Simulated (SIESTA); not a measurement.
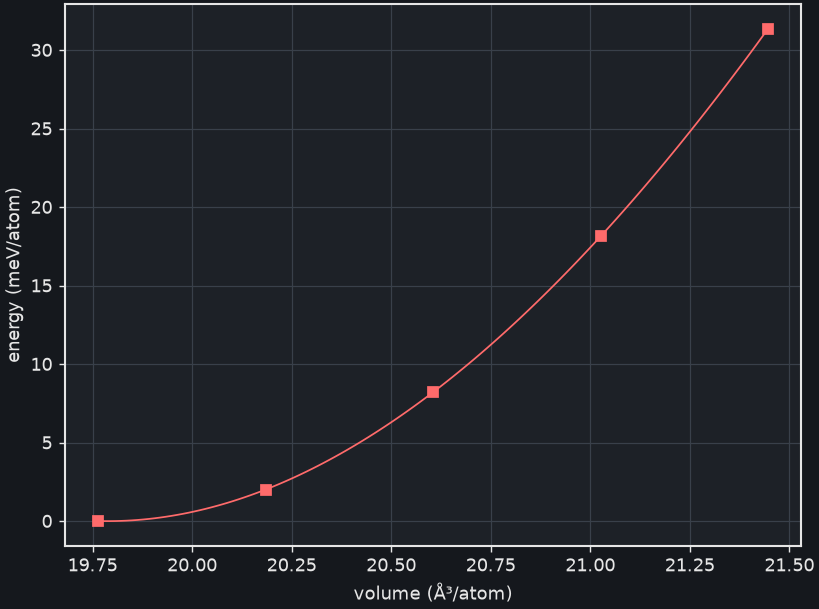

The plot gives the computed energy against volume for GaP, space group R-3m (No. 166).

Cell as given: a = 6.811 Å, b = 6.811 Å, c = 6.811 Å, α = 33.15°, β = 33.15°, γ = 33.15°; 4 atoms.

Computed with SIESTA 5.4.2: DFT in numerical atomic orbitals with pseudopotentials, no spin polarisation; energies at scaled volumes of the given cell, shape and fractions fixed, counted from the fit's minimum, third-order Birch-Murnaghan fit. Level: LDA.

k mesh 8×8×8; occupations Fermi–Dirac; smearing width 0.05 eV; potentials PseudoDojo 0.4 standard, converted to PSML, two zetas on semicore shells; program settings basis DZP, mesh cutoff 800 Ry.

This calculation gives: equilibrium volume 19.79 Å³/atom and bulk modulus 84.2 GPa.

Now the level changes from LDA to PBEsol. What happens?

The equilibrium volume rises from 19.79 to 20.37 Å³/atom (+2.9 %) and the bulk modulus falls from 84.2 to 78.2 GPa (−7.1 %).

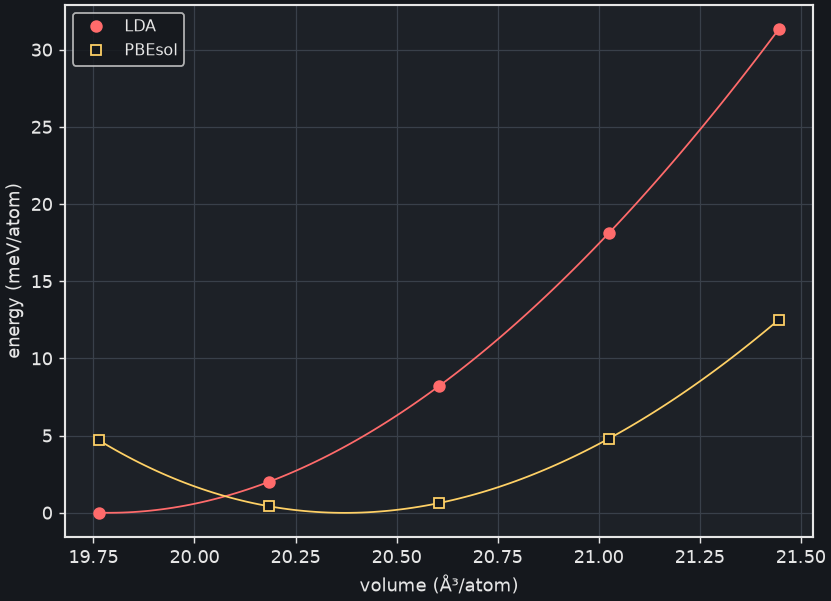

The two results together.

For LDA, limits of the calculation: the fit and the printed pressures may not fully agree, or the minimum may lie near the end of the range; mulliken charges of long orbitals; the atomic fractions, and in a volume scan the shape, are frozen while scaling, which makes layered, chain and framework solids too stiff.

For PBEsol, limits of the calculation: mulliken charges of long orbitals; the atomic fractions, and in a volume scan the shape, are frozen while scaling, which makes layered, chain and framework solids too stiff.

V0 and the bulk modulus come from third-order Birch–Murnaghan fits.

Wall time of the runs with 4 atoms in the input: LDA single point (5 runs), 6.7 to 8.7 min each; PBEsol single point (5 runs), 7 to 9.1 min each; LDA equation of state, 38 min; PBEsol equation of state, 41 min. They ran on one thread of Arm Neoverse V2. Each time covers all that its run computed. The hosts were shared with other jobs, which can slow a run.
